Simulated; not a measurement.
Cell and atoms:

```cif
data_structure
_symmetry_space_group_name_H-M 'R -3 m :H'
_symmetry_Int_Tables_number 166
_cell_length_a 7.4832
_cell_length_b 7.4832
_cell_length_c 10.1066
_cell_angle_alpha 90.000
_cell_angle_beta 90.000
_cell_angle_gamma 120.000
_cell_volume 490.14
loop_
_atom_site_label
_atom_site_type_symbol
_atom_site_symmetry_multiplicity
_atom_site_Wyckoff_symbol
_atom_site_fract_x
_atom_site_fract_y
_atom_site_fract_z
_atom_site_occupancy
In1 In 6 c 0.33333 0.66667 0.93717 1
P1 P 18 h 0.51785 0.48215 0.28058 1
```

Give a crystallographic description of this input.

Answer. The structure is one of InP3. The symmetry is that of R-3m (No. 166), on a rhombohedral (trigonal R) lattice. Cell content 6 In, 18 P; Z = 6. Each In atom has six P at 2.66 to 2.93 Å around it. Around each P lie two In and two P (2.66 to 2.93 Å to In, 2.20 Å to P). The bonds build a three-dimensional framework.

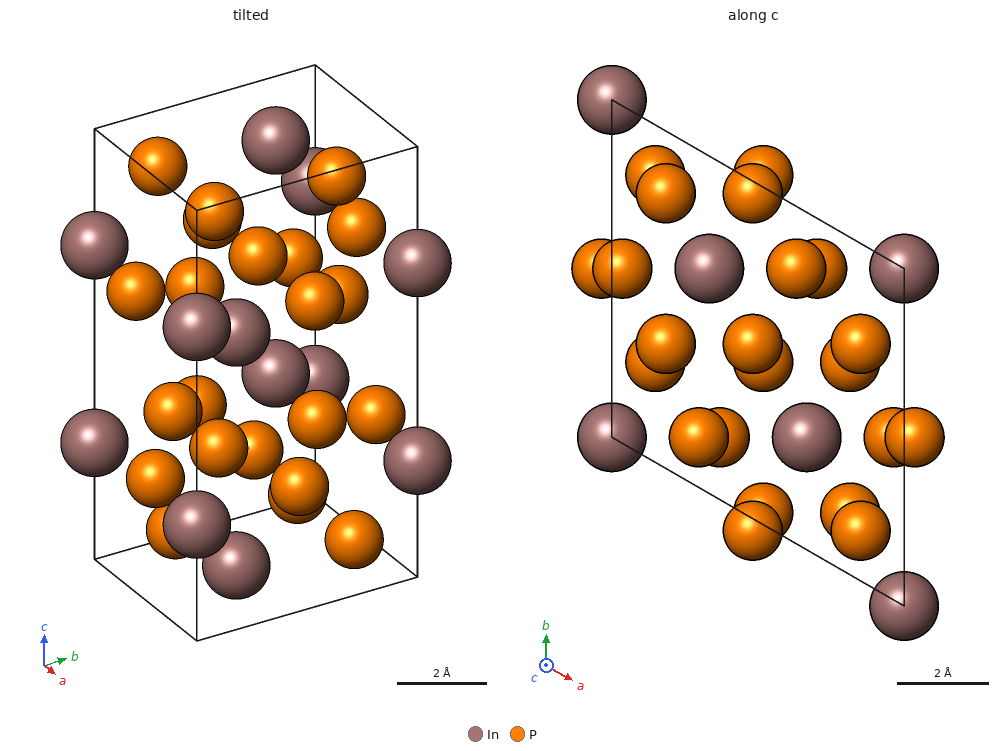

The image is a spheres-only drawing of a crystal, viewed slightly off an axis and along the c axis. The edges of the conventional unit cell are marked.

Its origin is a structure as deposited in the Crystallography Open Database. A relaxation with DFT r2SCAN, scalar-relativistic, plane waves, PAW gave the geometry drawn.

Timing: the r2SCAN cell relaxation behind this (8 atoms in its input) took 8.7 min of wall time on 2 threads of Arm Neoverse V1, with a peak memory of 1.1 GiB. Launch command: `dft run input.yaml --threads 2 --pin off --max-ram 5120MiB --backend cpu --events-out ev --progress --plain --runs-dir out`. The host was shared, so the time is rough. The program was a development build.
